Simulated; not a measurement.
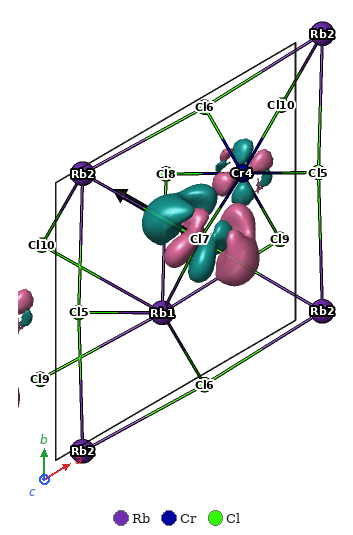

Figure 1: RbCrCl3. Cl7 was moved by 0.10 Å along [−1 1 0] in the axes of the cell drawn (arrow, not to scale). Change of the density less the rigid motion of the neutral atom's own density: teal surfaces at +0.004 and pink ones at −0.004 e/Å³, in the cell of the calculation (origin moved) seen along the c axis.

Space group C2/m; spin-polarised. Net moment 0.0 μB in the 10-atom cell of the calculation; not all magnetic orders were tried. The cell comes from a database of computed structures, not from a measurement.

Level of theory: DFT PBE, scalar-relativistic, plane waves, PAW.

The plotted fields are those of the smooth pseudo-waves, so they aren't physical inside the PAW spheres.

```
Rb Cr Cl
1.0
     6.18934   -3.55067    0.00000
     6.18934    3.55067    0.00000
    -0.25132    0.00000    6.30760
Rb Cr Cl
2 2 6
Direct
  0.66582 0.66582 0.24519
  0.33418 0.33418 0.75481
  0.00000 0.00000 0.50000
  0.00000 0.00000 0.00000
  0.31770 0.84241 0.78015
  0.84241 0.31769 0.78015
  0.82271 0.85087 0.69046
  0.68230 0.15759 0.21985
  0.15759 0.68230 0.21985
  0.16321 0.16321 0.30954
```

How do the electrons respond beyond following the atom?

About 0.05 e is rearranged in the cell. Outside the cores the largest gain lies at the edge of the masked core of Cl, and the largest loss lies there too, on other sides.

What restoring force does the calculation give for this move?

The force on it changes by 0.14 eV/Å along the move, against it: a stiffness of about 1.4 eV/Å² for this sublattice shift.

Run times: 3.8 min (moved atom) and 2.9 min (base cell), on 2 threads of Arm Neoverse N1, with other jobs on the host.
